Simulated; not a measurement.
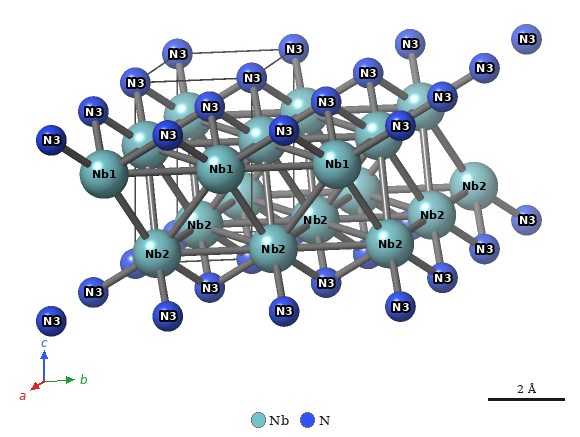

This is the input geometry for a relaxation of a crystal of Nb2N (a generated structure, set up in P-3m1). Style: ball-and-stick. Shown: the cell of the calculation, repeated 3 × 3 × 1 with one cell outlined, slightly off an axis.

Case: C → N on all its sites, cell and atoms relaxed.

The calculation used DFT PBE, scalar-relativistic, plane waves, PAW.

Input
```yaml
crystal:
  lattice:
    - [3.1111280698, 0.0, 0.0]
    - [-1.5555640349, 2.6943159429, 0.0]
    - [0.0, 0.0, 4.9467353686]
  atoms:
    - { symbol: Nb, position: [0.6666666667, 0.3333333333, 0.7504118685] }
    - { symbol: Nb, position: [0.3333333333, 0.6666666667, 0.2495881315] }
    - { symbol: "N", position: [0.0, 0.0, 0.0] }
basis:
  ecutwfc: 420
kpoints:
  mp_grid: { grid: [15, 15, 8] }
hamiltonian:
  xc: pbe
scf:
  occupations: { method: gaussian, width: 0.1 }
output:
  forces: true
  stress: true
  eigenvalues: true
relax:
  adjacent_minimum: "off"
  f_tol: 0.01
  max_steps: 60
  cell: { stress_tol: 0.1 }
```

### Where does the relaxation end?

After 3 accepted moves (6 points after the start) the energy has fallen by 6.7 meV per atom. The largest force component goes from 0.21 to 0.00011 eV/Å. The pressure goes from −1.11 to 0.01 GPa. The line search rejected the trial steps at points 1, 3 of the run. At 1 point the geometry stayed and the basis and grid were re-selected for the new cell (energy shift of less than 0.05 meV per atom at most each time). The largest moves relative to the cell, 0.014 Å, are those of Nb1 and Nb2. Nb1 goes along +c. N stays in place. Cell: a = b 3.111 → 3.141 Å (+1.0 %), c 4.947 → 4.845 Å (−2.1 %). Volume −0.2 %. Some distances before and after: Nb1–Nb2 3.053 → 3.000 Å, Nb1–Nb1 3.111 → 3.141 Å, Nb1–Nb2 (another image) 3.060 → 3.052 Å, Nb1–N3 2.180 → 2.172 Å. The space group stays P-3m1 (No. 164). The run took roughly 70 core-seconds on a shared host.

History of the run:

```
step  E − E(0), meV/atom  largest force component, eV/Å  pressure, GPa  volume, Å³/atom                      note
   0                0.00                         0.2054          -1.11           13.822                          
   1                6.98                         0.5676           2.27           13.627                  rejected
   2               -6.44                         0.1141          -0.50           13.812                          
   3               -6.53                         0.0622           1.14           13.744                  rejected
   4               -6.68                         0.0199          -0.07           13.802                          
   5               -6.70                         0.0002           0.00           13.801                          
   6               -6.74                         0.0001           0.01           13.801  same geometry, new basis
```

After the run, drawn alike:

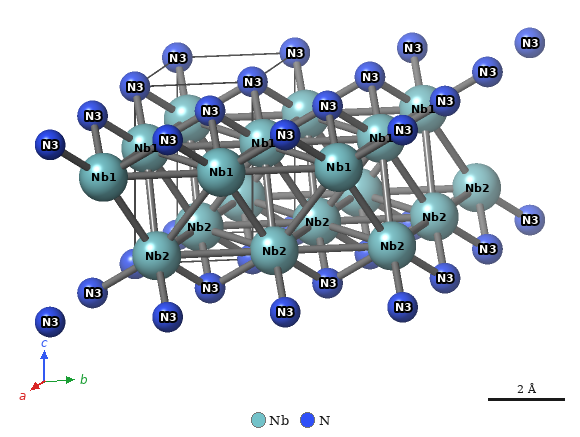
